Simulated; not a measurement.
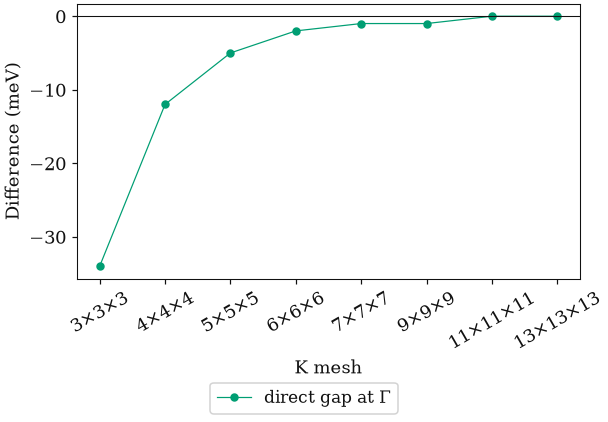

Gaps of InP, space group P1 (No. 1), 2 atoms in the cell, atoms moved at random, drawn with an rms of 0.05 Å (a = 4.14 Å, b = 4.14 Å, c = 4.14 Å, α = 60.00°, β = 60.00°, γ = 60.00°) as the k mesh is raised, all else fixed. The plot shows differences from the last run. Method: r2SCAN, built-in PAW, no spin polarisation, no spin-orbit coupling, 500 eV cutoff, Fermi-Dirac smearing of 0.1 eV.

Which k mesh is enough for 10 meV?

Answer. The direct gap at Γ starts −34 meV from the last run and stays within 10 meV of it from 5×5×5 on.

```
  k mesh  direct gap at Γ (eV)
   3×3×3                 0.947
   4×4×4                 0.969
   5×5×5                 0.976
   6×6×6                 0.979
   7×7×7                 0.980
   9×9×9                 0.980
11×11×11                 0.981
13×13×13                 0.981
```

Spin-orbit coupling is left out, which matters for In. The PAW data sets were made with another functional. LDA, GGA and most meta-GGA functionals understate gaps.

Run times: 8 timed runs behind this took 5.3 s to 2.2 min of wall time each (median 19 s), on 2 threads of Intel Xeon at 2.5 GHz (Skylake/Cascade Lake). The hosts were shared, so the times are rough. The program was a development build.
